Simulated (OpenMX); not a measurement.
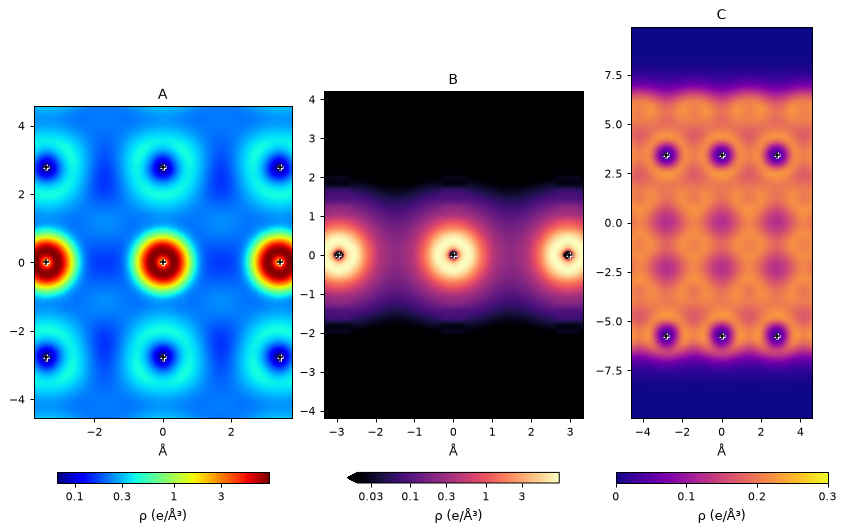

The valence electron density of 3 systems, each on a plane through atoms (crosses mark nuclei in the plane).

The calculation used Kohn-Sham DFT of a periodic cell, PBE, OpenMX 2013 PBE set (OpenMX 3.8.5).

System 1: Al (slab), the (010) plane of the calculation cell, a cut from vacuum to vacuum. 

```cif
data_structure
_symmetry_space_group_name_H-M 'P 1'
_symmetry_Int_Tables_number 1
_cell_length_a 2.8271
_cell_length_b 2.8271
_cell_length_c 26.4825
_cell_angle_alpha 90.000
_cell_angle_beta 90.000
_cell_angle_gamma 120.000
_cell_volume 183.30
loop_
_atom_site_label
_atom_site_type_symbol
_atom_site_fract_x
_atom_site_fract_y
_atom_site_fract_z
_atom_site_occupancy
Al1 Al 0.66667 0.33333 0.28321 1
Al2 Al 0.00000 0.00000 0.36992 1
Al3 Al 0.33333 0.66667 0.45664 1
Al4 Al 0.00000 0.00000 0.54336 1
Al5 Al 0.66667 0.33333 0.63008 1
Al6 Al 0.00000 0.00000 0.71679 1
```

System 2: TiSi2, the (100) plane of the conventional cell. Space group Immm; a cell that goes back to a database of computed crystals (as listed there, or changed since), not necessarily the ambient phase.

```
Ti Si
1.0
     2.94574    0.00000    0.00000
     0.00000    3.42426    0.00000
     0.00000    0.00000    8.42417
Ti Si
2 4
Direct
  0.00000 0.00000 0.00000
  0.50000 0.50000 0.50000
  0.00000 0.00000 0.67008
  0.50000 0.50000 0.17008
  0.00000 0.00000 0.32992
  0.50000 0.50000 0.82992
```

System 3: Sn, the (010) plane of the calculation cell, a cut from vacuum to vacuum. 

```xyz
1
Lattice="2.9670 0.0000 0.0000 0.0000 2.9670 0.0000 0.0000 0.0000 23.8000" Properties=species:S:1:pos:R:3 pbc="T T T"
Sn    0.0000    0.0000    7.0001
```

Which map belongs to which system?

Panel A is system 2, TiSi2: the plane holds Ti and Si. Ti–Si (2.78 Å): ρ is about 0.26 e/Å³ halfway. Panel B is system 3, Sn: the plane holds Sn. Sn–Sn (2.97 Å): the density is about 0.25 e/Å³ at the midpoint. Panel C is system 1, Al: the plane holds Al. Al–Al (2.83 Å): ρ is about 0.21 e/Å³ halfway.

Wall-clock times: PBE band structure (2 runs), 52 s to 2 min each; PBE single point (6 atoms), 2.2 min. They ran on one thread of Arm Neoverse V1. Launch command of the longest: `openmx Al.dat -nt 1 > Al.std`. This isn't a like-for-like benchmark. The hosts were shared with other jobs, which can slow a run.
